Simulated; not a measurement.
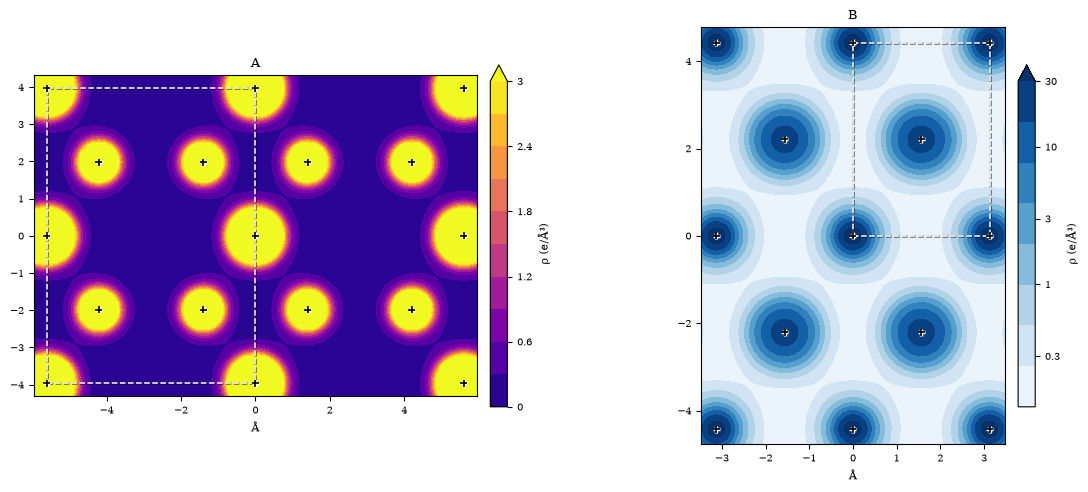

The valence charge density (pseudo) of 2 systems, each on a plane through atoms (crosses mark nuclei in the plane).

The calculation used DFT PBE+D3(BJ), scalar-relativistic, plane waves, PAW.

System 1: HgF2, the (011) plane of the conventional cell. Space group Fm-3m.

```xyz
12
Lattice="5.6076 0.0000 0.0000 0.0000 5.6076 0.0000 0.0000 0.0000 5.6076" Properties=species:S:1:pos:R:3 pbc="T T T"
Hg    0.0000    0.0000    0.0000
Hg    2.8038    2.8038    0.0000
Hg    2.8038    0.0000    2.8038
Hg    0.0000    2.8038    2.8038
F     1.4019    1.4019    1.4019
F     4.2057    4.2057    1.4019
F     4.2057    1.4019    4.2057
F     1.4019    4.2057    4.2057
F     4.2057    1.4019    1.4019
F     1.4019    4.2057    1.4019
F     1.4019    1.4019    4.2057
F     4.2057    4.2057    4.2057
```

System 2: ZnAg, the (101) plane of the conventional cell. Space group Pm-3m; computed without spin polarisation.

```yaml
crystal:
  lattice:
    - [3.12660, 0.00000, 0.00000]
    - [0.00000, 3.12660, 0.00000]
    - [0.00000, 0.00000, 3.12660]
  atoms:
    - { symbol: Zn, position: [0.50000, 0.50000, 0.50000] }
    - { symbol: Ag, position: [0.00000, 0.00000, 0.00000] }
```

Which map belongs to which system?

Answer. Panel A is system 1, HgF2: the plane holds Hg and F. Hg–F (2.43 Å): the density is about 0.33 e/Å³ at the midpoint. Panel B is system 2, ZnAg: the plane holds Zn and Ag. Zn–Ag (2.71 Å): ρ at the midpoint is about 0.25 e/Å³.

Cost: of two timed runs behind this (PBE+D3(BJ) cell relaxation; inputs of 2 to 3 atoms), the shorter needed 4.9 s of wall time and the longer 22 s, on one thread (processor not recorded). Launch command: `dft run input.yaml --threads 1 --pin off --max-ram 2560MiB --backend cpu --events-out ev --progress --plain --runs-dir out`. The program was a development build.
